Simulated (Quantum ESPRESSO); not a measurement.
## A series of single points on Pb

System: Pb (Im-3m, 1 atom in the cell).
Method: Kohn-Sham DFT of a periodic cell, PBE, SSSP 1.3 efficiency PBE, no spin polarisation (Quantum ESPRESSO 7.5).

The 7 runs differ only in the geometry, by an even scaling of the cell at fixed fractional positions. The structure derives from a Materials Project entry.

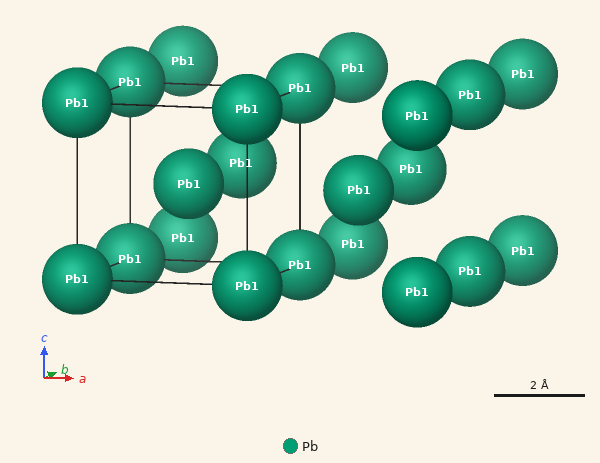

Figure 1. The structure of run 4 (spheres-only view of the cell 2 times as large as that of the calculation, set on its symmetry axes, repeated 2 × 2 × 1, seen slightly off an axis; atoms are numbered from 1 in the order of the input).

**Input of run 4**
```
&CONTROL
  calculation = 'scf'
  prefix = 'pwscf'
  outdir = './tmp'
  pseudo_dir = './pseudo'
  tprnfor = .true.
  tstress = .true.
  disk_io = 'nowf'
/
&SYSTEM
  ibrav = 0
  nat = 1
  ntyp = 1
  ecutwfc = 55
  ecutrho = 440
  nbnd = 13
  occupations = 'smearing'
  smearing = 'fd'
  degauss = 0.00367493
/
&ELECTRONS
  conv_thr = 2d-10
  electron_maxstep = 120
  mixing_beta = 0.5
/
ATOMIC_SPECIES
Pb   207.2000 Pb.pbe-dn-kjpaw_psl.0.2.2.UPF
CELL_PARAMETERS angstrom
  -1.9796595667    1.9796595667    1.9796595667
   1.9796595667   -1.9796595667    1.9796595667
   1.9796595667    1.9796595667   -1.9796595667
ATOMIC_POSITIONS crystal
Pb     0.0000000000    0.0000000000    0.0000000000
K_POINTS automatic
9 9 9 0 0 0
```

Command:
```bash
OMP_NUM_THREADS=1 pw.x -in pw.in > pw.out
```

Lattice vectors (Å) and fractional positions of run 4:
```
  -1.979660    1.979660    1.979660
   1.979660   -1.979660    1.979660
   1.979660    1.979660   -1.979660
Pb  0.000000  0.000000  0.000000
```

Run 5 differs from it as follows:
```diff
-  -1.9796595667    1.9796595667    1.9796595667
-   1.9796595667   -1.9796595667    1.9796595667
-   1.9796595667    1.9796595667   -1.9796595667
+  -1.9927702770    1.9927702770    1.9927702770
+   1.9927702770   -1.9927702770    1.9927702770
+   1.9927702770    1.9927702770   -1.9927702770
```

**Results, with one run withheld**

```tsv
run	volume per atom (Å³)	free energy per atom, from the lowest run given (meV)	pressure (GPa)
1	29.172	27.01	3.81
2	29.792	13.95	2.63
3	30.413	5.20	1.59
4	31.034	0.29	0.68
5	31.654	?	?
6	32.275	0.00	−0.82
7	32.896	3.81	−1.41
```

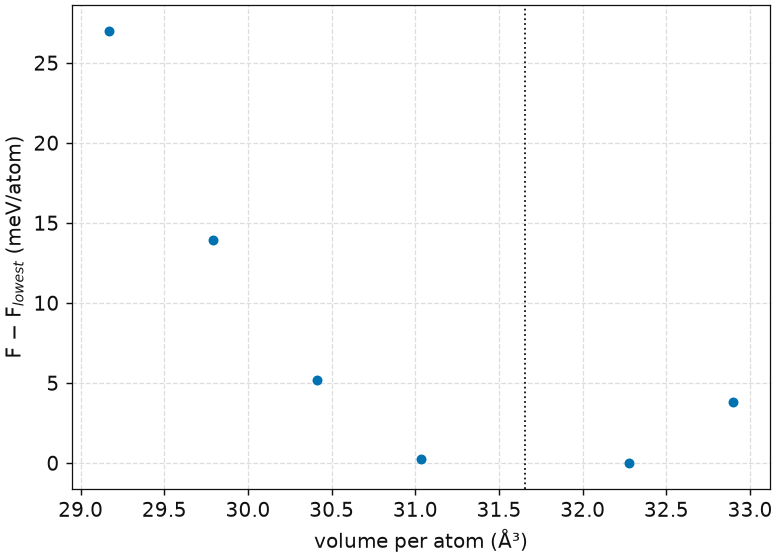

Figure 2. Free energy per atom of the runs given; the dotted line marks run 5.

What should run 5 give?

A cubic polynomial in V^(−2/3) (the Birch–Murnaghan form), fitted to the 6 runs given, misses them by at most 0.01 meV per atom. With x = V^(−2/3) − 0.10159 Å⁻², it reads F = 1.1616 + 2936.4 x + 8.8897e+05 x² + 8.7171e+06 x³ (meV per atom). At run 5 it gives −1.30 meV per atom, and the run itself gives −1.28. The slope of the fit gives a pressure −dF/dV of 0.02 GPa there, and the run prints −0.12 GPa. The two needn't agree exactly: the fit is approximate, and the printed stress carries an error of its own. The fit has its minimum at 31.672 Å³ per atom, where V d²F/dV² gives 37.9 GPa: the bulk modulus at this level, since symmetry fixes the shape and the positions.

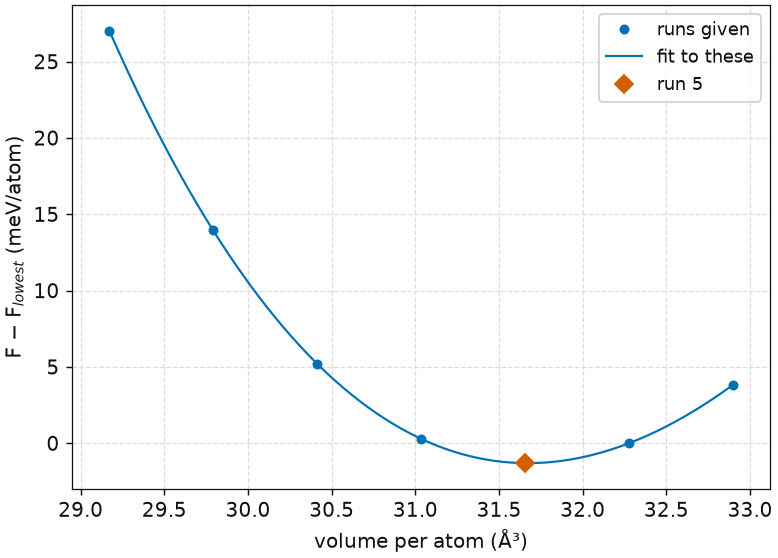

Figure 3. The fit and the withheld run.

**Some lines of the output (run 5)**
```
[...]
     total energy              =    -870.55067308 Ry
     total energy              =    -870.55140639 Ry
     total energy              =    -870.55191615 Ry
     total energy              =    -870.55178033 Ry
     total energy              =    -870.55186196 Ry
     total energy              =    -870.55185928 Ry
     total energy              =    -870.55185963 Ry
     total energy              =    -870.55186070 Ry
     total energy              =    -870.55186078 Ry
     the Fermi energy is    10.6638 ev
!    total energy              =    -870.55186078 Ry
     The total energy is F=E-TS. E is the sum of the following terms:
     Computing stress (Cartesian axis) and pressure
          total   stress  (Ry/bohr**3)                   (kbar)     P=       -1.24
```

Notes: Spin–orbit coupling is left out, which matters for Pb.

Time and hardware: 7 timed runs behind this (PBE single point) took 15 to 20 s of wall time each (median 17 s), on one thread of Arm Neoverse V2. The hosts were shared with other jobs, which can slow a run.
